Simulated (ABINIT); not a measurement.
# Band-structure run of PtTe (part 3 of 3)

PtTe (4 atoms in the cell); Kohn-Sham DFT of a periodic cell, LDA, JTH PAW PBE v2.0, no spin polarisation (ABINIT 10.8.3); cutoff 517.02 eV, 8×8×8 k-mesh, fermi-dirac of 0.05 eV. The structure derives from an entry of the Crystallography Open Database.

Geometry of the input (Å; fractional positions):
```
1.9816  1.1441  6.6610
-1.9816  1.1441  6.6610
0.0000  -2.2881  6.6610
Pt 0.1297  0.1297  0.1297
Pt 0.8703  0.8703  0.8703
Te 0.4020  0.4020  0.4020
Te 0.5980  0.5980  0.5980
```

What the program printed, continued:
```
 kpt#  11, nband= 26, wtk=  1.00000, kpt=  0.5000  0.0745 -0.0745 (reduced coord)
 -14.25046  -13.76559   -8.75054   -8.46424   -7.27032   -7.04058   -6.91493   -6.01683
  -5.74533   -5.26600   -5.01186   -4.64828   -4.54351   -4.26876   -4.01155   -3.77033
  -3.09790   -0.72134    0.38085    2.78493    3.37784    4.34840    5.69826    7.49297
   8.11674    8.32355
 kpt#  12, nband= 26, wtk=  1.00000, kpt=  0.5000  0.1118 -0.1118 (reduced coord)
 -14.17821  -13.75056   -8.55282   -8.27907   -7.57036   -7.15231   -6.88466   -6.19059
  -5.57685   -5.49193   -5.05897   -4.75458   -4.68194   -4.22439   -3.81219   -3.70478
  -3.43154   -0.80736    0.76691    2.95992    4.16748    4.21281    5.13372    7.35612
   7.64502    8.24215
 kpt#  13, nband= 26, wtk=  1.00000, kpt=  0.5000  0.1491 -0.1491 (reduced coord)
 -14.09860  -13.77064   -8.30899   -8.03009   -7.70883   -7.52279   -6.91072   -6.15444
  -5.72134   -5.71714   -5.08187   -4.83761   -4.72577   -4.35787   -3.66543   -3.48219
  -3.19981   -0.96865    1.00638    1.98342    4.74664    5.17616    5.19408    6.87212
   7.28829    7.97267
 kpt#  14, nband= 26, wtk=  1.00000, kpt=  0.5000  0.1863 -0.1863 (reduced coord)
 -14.03568  -13.84903   -8.08300   -7.97924   -7.74435   -7.59124   -7.05065   -6.19089
  -6.02850   -5.59061   -5.48000   -4.62369   -4.60359   -4.27563   -3.53418   -3.52949
  -2.64813   -1.17672    1.11368    1.14808    4.92848    5.38904    5.82921    6.48350
   7.20173    7.50071

== END DATASET(S) ==============================================================
================================================================================

 -outvars: echo values of variables after computation  --------
            acell      1.3309473976E+01  1.3309473976E+01  1.3309473976E+01 Bohr
           etotal1    -7.1270312159E+01
            fcart1    -4.2012066069E-18 -2.9898709791E-18  8.3612467511E-03
                       4.2012066069E-18  1.9200227237E-18 -8.3612467511E-03
                       3.3009040617E-19  1.6353240761E-18 -3.7670051877E-03
                      -3.3009040617E-19 -5.6547582074E-19  3.7670051877E-03
            rprim      2.8134975780E-01  1.6243735840E-01  9.4575706100E-01
                      -2.8134975780E-01  1.6243735840E-01  9.4575706100E-01
                       0.0000000000E+00 -3.2487471680E-01  9.4575706100E-01
           strten1     2.8267263643E-05  2.8267264322E-05  4.7331312716E-05
                       0.0000000000E+00  0.0000000000E+00  0.0000000000E+00
           xangst     -8.8793205766E-18 -2.6331134342E-19  2.5911420240E+00
                       3.5136067622E-17  9.2316211604E-17  1.7391958413E+01
                       3.0111302772E-17 -1.7143181629E-16  8.0332063755E+00
                      -2.2609375045E-17  5.3930871637E-17  1.1949894061E+01
             xred      1.2966666670E-01  1.2966666670E-01  1.2966666670E-01
                       8.7033333330E-01  8.7033333330E-01  8.7033333330E-01
                       4.0200000000E-01  4.0200000000E-01  4.0200000000E-01
                       5.9800000000E-01  5.9800000000E-01  5.9800000000E-01
 Calculation completed.
```

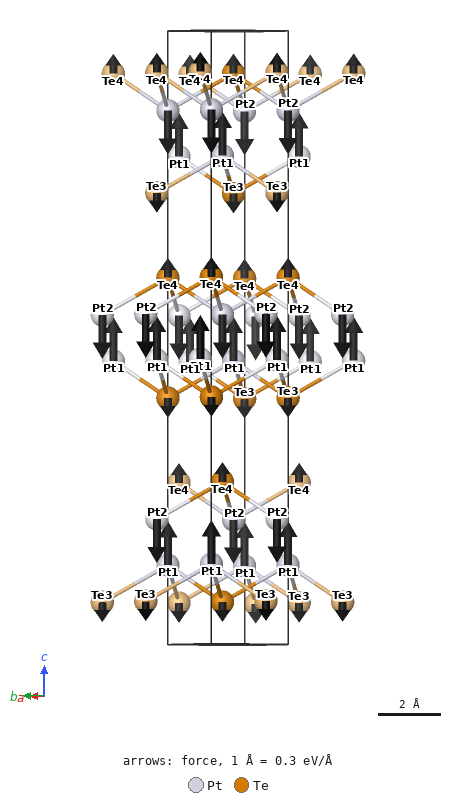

Figure 1. Forces on the atoms as black arrows (ball-and-stick view of the cell 3 times as large as that of the calculation, set on its symmetry axes, seen at an oblique angle; neighbours outside the cell are drawn fainter; atoms are numbered from 1 in the order of the input). The largest act on Pt1, Pt2 (0.43 eV/Å); Te3, Te4 (0.19 eV/Å). The geometry is not a stationary point of this energy.

Summary:

```json
{"quantity": "outcome", "value": "converged"}
{"quantity": "space group (tolerance 0.01 Å)", "value": "R-3m (166)"}
{"quantity": "electrons treated", "value": "32"}
{"quantity": "free energy", "value": "−1939.3640 eV"}
{"quantity": "Fermi energy", "value": "−2.281 eV"}
{"quantity": "gap on the k-point mesh", "value": "none (metallic)"}
{"quantity": "pressure", "value": "−1.02 GPa"}
{"quantity": "largest force (length of the vector)", "value": "0.430 eV/Å"}
{"quantity": "hardware", "value": "1 thread of AMD EPYC (Zen 5), 32 GiB of memory available, shared host"}
```

Notes:

Spin–orbit coupling is left out, which matters for Pt.
